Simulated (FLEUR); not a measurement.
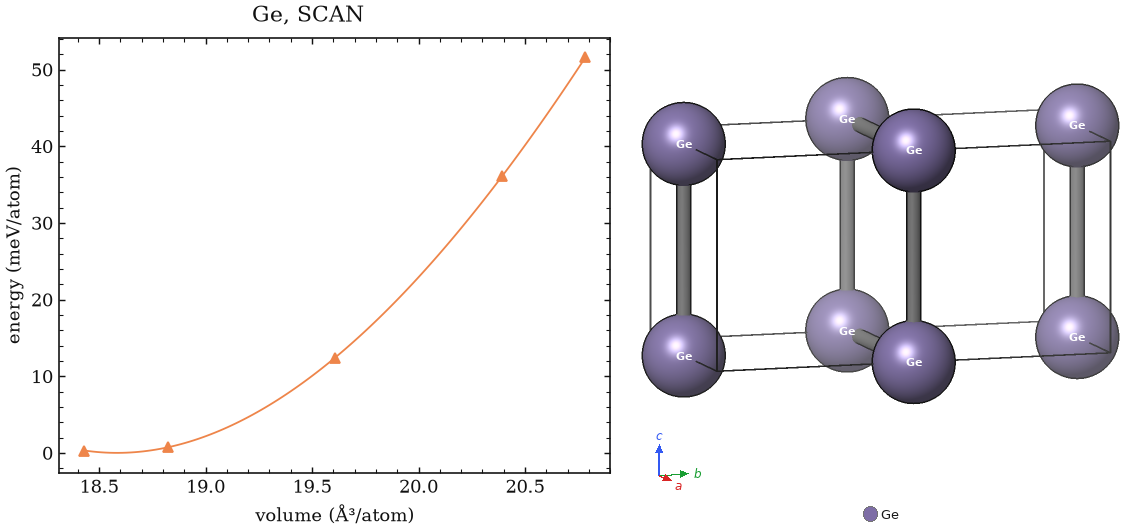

The plot gives the computed energy against volume for Ge, space group Cmmm (No. 65). The conventional cell is drawn beside the plot.

Cell as given: a = 2.952 Å, b = 2.952 Å, c = 2.698 Å, α = 90.00°, β = 90.00°, γ = 123.51°; 1 atom.

Computed with FLEUR MaX-R8.1 (later development tree): all-electron LAPW DFT, no spin polarisation; energies at scaled volumes of the given cell, shape and fractions fixed, counted from the fit's minimum, third-order Birch-Murnaghan fit. Level: SCAN.

- k mesh: 11×11×10
- occupations: Fermi–Dirac
- smearing width: 0.05 eV
- potentials: all electron
- program settings: basis FLAPW, kmax 4.24 1/bohr

Question: Give the fitted equation-of-state parameters.

Answer: A third-order Birch–Murnaghan fit gives V0 = 18.58 Å³/atom, B0 = 77.7 GPa and B′ = 4.4.

Caveats: the atomic fractions, and in a volume scan the shape, are frozen while scaling, which makes layered, chain and framework solids too stiff.

The computed values:

| volume (Å³/atom) | energy (meV/atom) |
| --- | --- |
| 18.43 | 0.30 |
| 18.82 | 0.74 |
| 19.61 | 12.38 |
| 20.39 | 36.07 |
| 20.78 | 51.57 |
